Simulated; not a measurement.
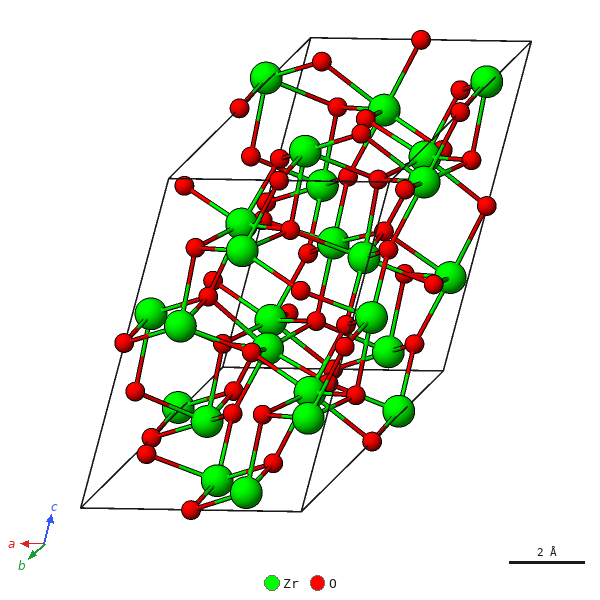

Drawn in the ball-and-stick manner and seen from a general direction. One supercell is framed, with atoms on its boundary repeated. The host is ZrO₂, in a cell of 48 sites, and the cell carries a charge of +1.

### Name the defect and give its surroundings.

An oxygen vacancy. Around the empty site lie four Zr and four O at about 2.2 to 2.6 Å.

Theory: DFT PBEsol, scalar-relativistic, plane waves, PAW. Numerical settings: a 420 eV plane-wave basis, a 2×2×2 k-point grid, Gaussian smearing of 0.01 eV, collinear spins.

### Does the cell have a net magnetic moment?

Yes, a net moment of 1.0 μB per cell in this solution.

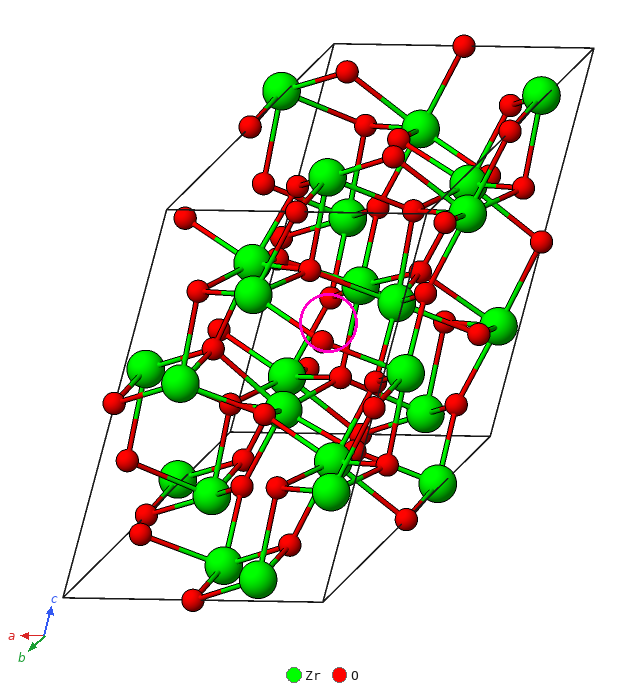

The same cell with a ring at the defect's site.

The atoms were relaxed in the host's cell with DFT PBEsol, scalar-relativistic, plane waves, PAW.

Time and hardware: the PBEsol relaxation behind this (47 atoms in its input) needed 2.7 min of wall time on 4 threads of Arm Neoverse V2, with a peak memory of 2.9 GiB. The machine was shared, so the time is rough. The program was a development build.
